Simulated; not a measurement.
Eu4Al7Si8 (cell with a defect)

Input

```
crystal:
  lattice:
    - [0.0, 0.0, -6.86331501]
    - [4.1615384702, -7.2079960795, 0.0]
    - [-8.3230769504, 5.7e-09, 0.0]
  atoms:
    - { symbol: Eu, position: [0.0, 0.5, 0.5], spin: 7.3 }
    - { symbol: Eu, position: [0.0, 1.0, 0.5], spin: 7.3 }
    - { symbol: Eu, position: [0.0, 0.5, 1.0], spin: 7.3 }
    - { symbol: Eu, position: [0.0, 1.0, 1.0], spin: 7.3 }
    - { symbol: Al, position: [0.364075288, 0.6666666667, 0.3333333333] }
    - { symbol: Al, position: [0.364075288, 0.1666666667, 0.8333333333] }
    - { symbol: Al, position: [0.364075288, 0.6666666667, 0.8333333333] }
    - { symbol: Al, position: [0.635924712, 0.3333333333, 0.1666666667] }
    - { symbol: Al, position: [0.635924712, 0.8333333333, 0.1666666667] }
    - { symbol: Al, position: [0.635924712, 0.3333333333, 0.6666666667] }
    - { symbol: Al, position: [0.635924712, 0.8333333333, 0.6666666667] }
    - { symbol: Si, position: [0.7391592621, 0.1666666667, 0.3333333333] }
    - { symbol: Si, position: [0.7391592621, 0.6666666667, 0.3333333333] }
    - { symbol: Si, position: [0.7391592621, 0.1666666667, 0.8333333333] }
    - { symbol: Si, position: [0.7391592621, 0.6666666667, 0.8333333333] }
    - { symbol: Si, position: [0.2608407379, 0.3333333333, 0.1666666667] }
    - { symbol: Si, position: [0.2608407379, 0.8333333333, 0.1666666667] }
    - { symbol: Si, position: [0.2608407379, 0.3333333333, 0.6666666667] }
    - { symbol: Si, position: [0.2608407379, 0.8333333333, 0.6666666667] }
basis:
  ecutwfc: 420
  xc_grid: 2
kpoints:
  mp_grid: { grid: [3, 3, 3], shift: [0.0, 0.0, 0.0] }
hamiltonian:
  xc: pbesol
scf:
  occupations: { method: gaussian, width: 0.05 }
  lower_state_search: "off"
output:
  forces: true
  stress: false
  eigenvalues: true
  populations: true
  hubbard: { sites: [{ species: Eu, l: f }] }
  write_density: true
  write_potential: true
  elf: true
  volumetric_format: npy
magnetization:
  spin_polarized: true
relax:
  adjacent_minimum: "off"
  f_tol: 0.03
  max_steps: 40
```

Launched as:

```sh
dft run input.yaml --threads 8 --pin off --max-ram 14336MiB --backend cpu --events-out ev --progress --plain --runs-dir out
```

The fields are those of the run's last geometry, not of the input's.

No Hubbard U on the f states and no spin–orbit coupling; spin-polarised.

Level of theory: DFT PBEsol, scalar-relativistic, plane waves, PAW.

Core electrons are frozen (PAW), and the valence fields are smoothed inside the atomic spheres.

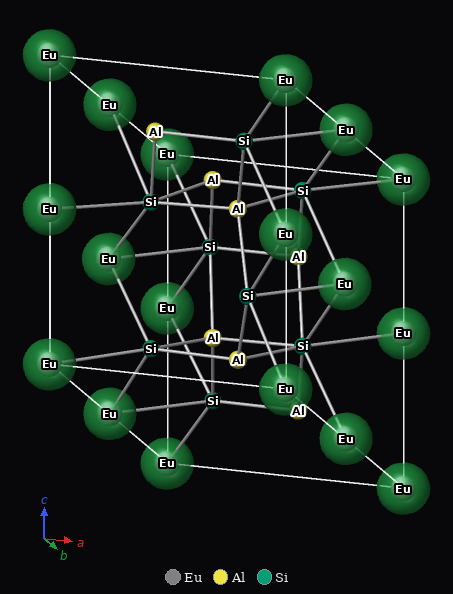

Figure 1. Isosurface of the spin density at +1 e/Å³ (green), seen at an oblique angle. Sticks mark near contacts.

**Describe the spin distribution.**

The spin density sits on Eu: +6.6 μB (×4) in one cell of 19 atoms, with smaller moments on other sites: Si (up to −0.05 μB): parallel moments (a ferromagnetic arrangement) in this solution. The cell of the calculation (19 atoms) carries 27.0 μB of net spin moment.

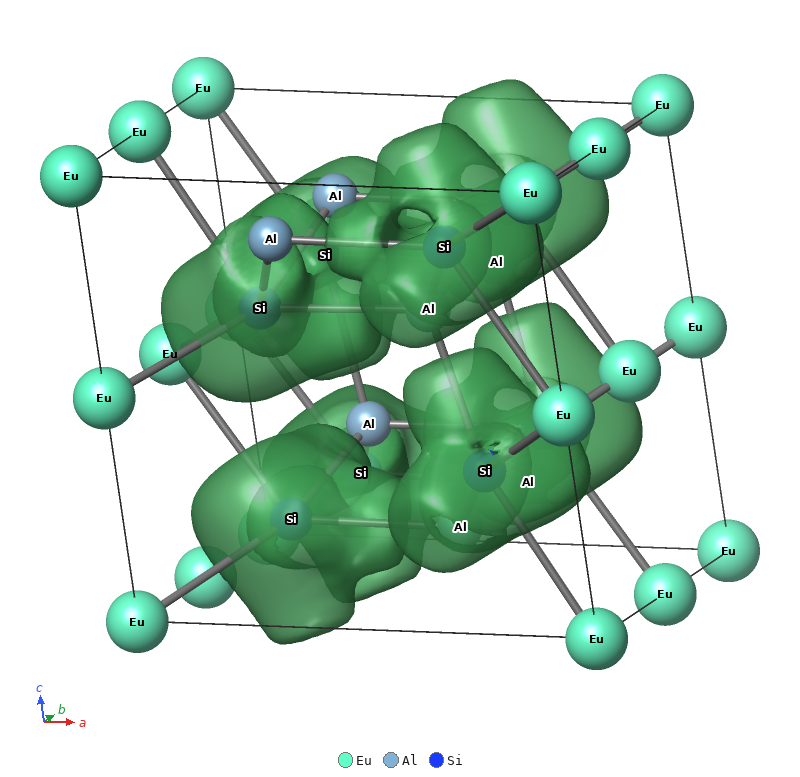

Figure 2. Isosurface of the ELF at 0.7 (green), seen slightly off an axis. Only the valence region is drawn (cores and ρ < 0.01 e/Å³ removed). Sticks mark near contacts.

**Describe the localisation domains.**

The surface consists of eight regions on Si in which the atom's valence shell and bonds are merged, counted in one cell of 19 atoms. Any copies at cell faces, edges or corners count once.


Al–Si (2.49 Å): the ELF peaks at about 0.90 between the atoms. Eu–Si (2.94 Å): the ELF peaks at about 0.75 in the valence shell of Si, 1.0 Å from its nucleus, and drops to about 0.15 between the two atoms.

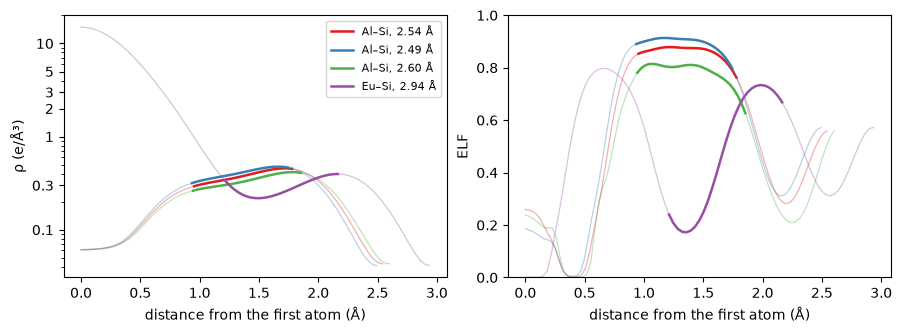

Figure 3. Valence charge density (pseudo) and electron localisation function along straight lines between neighbouring atoms. Thin, pale parts lie inside the atomic spheres.

**What can be read from the curves?**

Al–Si (2.54 Å): ρ at the midpoint is about 0.36 e/Å³; the ELF peaks at about 0.90 between the atoms.
Al–Si (2.49 Å): ρ is about 0.39 e/Å³ halfway; the ELF peaks at about 0.90 between the atoms.
Al–Si (2.60 Å): the density is about 0.32 e/Å³ at the midpoint; the ELF peaks at about 0.80 between the atoms.
Eu–Si (2.94 Å): ρ at the midpoint is about 0.22 e/Å³; the ELF peaks at about 0.75 in the valence shell of Si, 1.0 Å from its nucleus, and drops to about 0.15 between the two atoms.

**Metal or insulator at this level of theory?**

It has no gap at the Fermi level in this calculation.

Run time: the PBEsol relaxation behind this (19 atoms in its input) needed 29 s of wall time on 8 threads of Intel Xeon 6975P-C (Granite Rapids), with a peak memory of 2 GiB. The host was shared, so the time is rough. The program was a development build.
